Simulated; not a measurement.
```xyz
8
Lattice="0.0000 5.6802 0.0000 -3.2795 0.0000 0.0000 0.0000 0.0000 5.2931" Properties=species:S:1:pos:R:3 pbc="T T T"
Zn    0.0000    1.4434    0.0079
Zn   -1.6397    4.2835    0.0079
Zn   -1.6397    0.9467    2.6545
Zn    0.0000    3.7868    2.6545
O     0.0000    1.8934    2.0146
O    -1.6397    4.7335    2.0146
O    -1.6397    0.9467    4.6611
O     0.0000    3.7868    4.6611
```

Space group Cm; changed on purpose from its base cell (atom 1 (Zn) moved by (-0.450, +0.000) A along y and z); not relaxed (largest force 1.6 eV/Å); computed pressure about 4 GPa in this cell.

Method: DFT PBE, scalar-relativistic, plane waves, PAW.

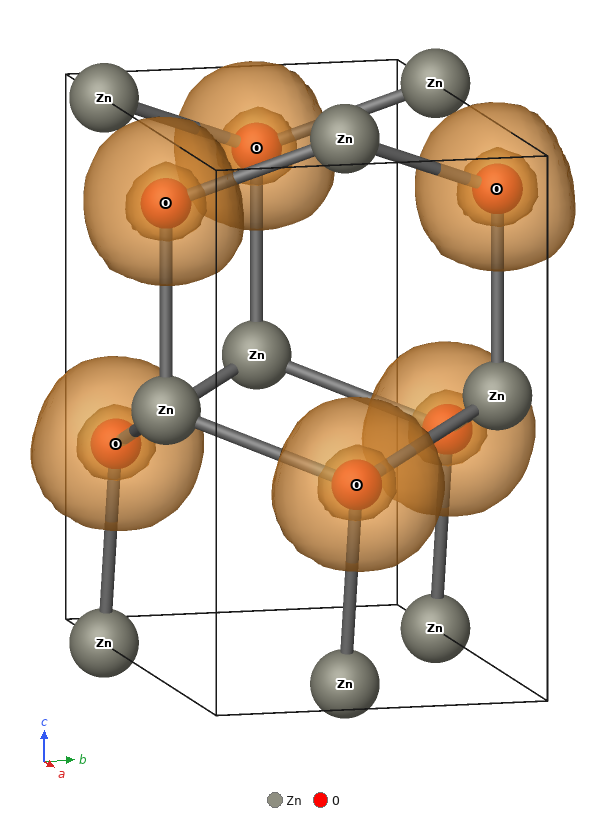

ZnO. Isosurface of the ELF at 0.7 (orange), seen at an oblique angle. Core shells and regions of very low density are left out. Sticks mark near contacts.

In a PAW calculation such maps are meaningful between the atoms, not at the nuclei.

**What do the ELF domains correspond to?**

The ELF exceeds this value in four regions wrapped around O (the valence shell of each), counted in one cell of 8 atoms. Regions shared between cells count once. Profiles from the grid: Zn–O (1.83 Å): the ELF peaks at about 0.80 in the valence shell of O, 0.6 Å from its nucleus, and is about 0.30 at the midpoint. Zn–O (2.00 Å): the ELF peaks at about 0.85 in the valence shell of O, 0.6 Å from its nucleus, and is about 0.25 at the midpoint (no localised pair shows between them).

Run time: the PBE single point behind this (4 atoms in its input) took 17 s of wall time on 2 threads of Arm Neoverse V1, with a peak memory of 0.53 GiB. The command was `dft run input.yaml --threads 2 --pin off --max-ram 5120MiB --backend cpu --events-out ev --progress --plain --runs-dir out`. The host was shared with other jobs. The program was a development build.
